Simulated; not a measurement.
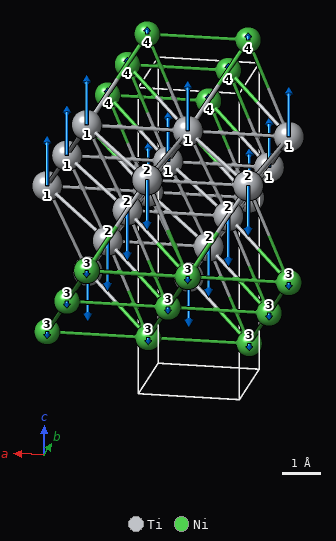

A relaxation of a crystal of TiNi (a generated structure, set up in P4/nmm) (coarse preliminary run). The starting structure is drawn; blue arrows show the displacements (the part carried along by the change of the cell is left out), 5 times their true length.

The picture is a ball-and-stick view of the cell of the calculation, repeated 2 × 3 × 1 with one cell outlined, seen from a free direction.

Case: Cd → Ni on all its sites, cell and atoms relaxed.

Computed with DFT PBEsol, scalar-relativistic, plane waves, PAW.

The input:
```yaml
crystal:
  lattice:
    - [2.7274460424, 0.0, 0.0]
    - [0.0, 2.7274460424, 0.0]
    - [0.0, 0.0, 8.5034559044]
  atoms:
    - { symbol: Ti, position: [0.0, 0.5, 0.6096858278] }
    - { symbol: Ti, position: [0.5, 0.0, 0.3903141722] }
    - { symbol: Ni, position: [0.0, 0.5, 0.1334317095], spin: 0.32 }
    - { symbol: Ni, position: [0.5, 0.0, 0.8665682905], spin: 0.32 }
basis:
  ecutwfc: 420
kpoints:
  mp_grid: { grid: [8, 8, 4] }
hamiltonian:
  xc: pbesol
scf:
  occupations: { method: gaussian, width: 0.1 }
output:
  forces: true
  stress: true
  eigenvalues: true
  populations: true
magnetization:
  spin_polarized: true
relax:
  adjacent_minimum: "off"
  f_tol: 0.05
  max_steps: 60
  cell: { stress_tol: 0.5 }
```

Run as
```bash
dft run input.yaml --threads 1 --pin off --max-ram 2560MiB --backend cpu --events-out ev --progress --plain --runs-dir out
```

Question: Which element moves most?

Answer: Titanium: up to 0.29 Å, against 0.04 Å for nickel.

Question: What happened in the run?

Answer: The largest moves relative to the cell, 0.29 Å, are those of Ti1 and Ti2. Ti1 goes along +c. By element the largest moves are Ti 0.29 Å, Ni 0.04 Å. Cell: a = b 2.727 → 3.056 Å (+12.1 %), c 8.503 → 5.624 Å (−33.9 %). Volume −17.0 %. Among the contacts that change: Ti1–Ni3 4.454 → 2.617 Å, Ti1–Ni4 2.914 → 2.473 Å, Ni3–Ni4 2.978 → 2.583 Å, Ti1–Ti1 2.727 → 3.056 Å. New near contacts form, among them: Ti1–Ni3 (4.45 → 2.62 Å), Ti2–Ni4 (4.45 → 2.62 Å). The space group stays P4/nmm (No. 129). Over 13 accepted moves (15 points after the start) the energy falls by 2.444 eV per cell of the calculation. The largest force component goes from 2.3 to 0.012 eV/Å. The pressure goes from −13.12 to 0.14 GPa. At 2 points the geometry stayed and the basis and grid were re-selected for the new cell (energy shift of 21.6 meV per cell of the calculation at most each time). The program noted that the starting moments weren't kept. The run may lie on a higher electronic state than the lowest, so the end point isn't shown to be the ground-state structure.

Run time: the PBEsol cell relaxation behind this (4 atoms in its input) took 4.4 min (wall time) on one thread of Intel Xeon Platinum 8488C (Sapphire Rapids), with a peak memory of 0.54 GiB. The host was shared, so the time is rough. The program was a development build.
